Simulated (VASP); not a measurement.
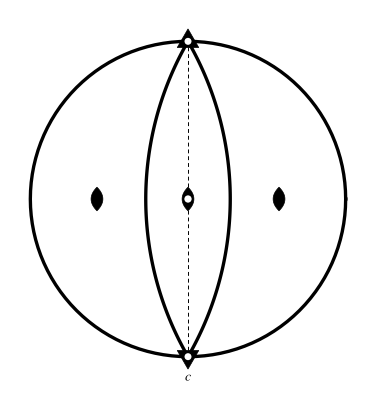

Stereographic projection: heavy lines are mirror planes (a heavy rim: a mirror in the plane of the page); lens, triangle, square and hexagon are 2-, 3-, 4- and 6-fold axes, a lens in an open square is −4, a triangle in an open hexagon −6; thin dashed diameters join the ends of axes that lie in the page; a small open circle marks inversion. The b axis points at the viewer. Computed from the symmetry operations of a computed or model structure of composition NaCoO2.

**Which point group is this?**

-3m (D3d), order 12, trigonal system: one threefold axis, three twofold axes, three mirror planes, an inversion centre.

**Which physical properties does it allow?**

It is centrosymmetric, so neither piezoelectric nor pyroelectric; it is not chiral.

Timing: the PBEsol cell relaxation behind this (4 atoms in its input) took 9.6 min (wall time) on one MPI rank of Intel Xeon 6975P-C (Granite Rapids). Command: `mpirun -np 1 vasp_std > vasp.out`. The host was shared, so the time is rough.
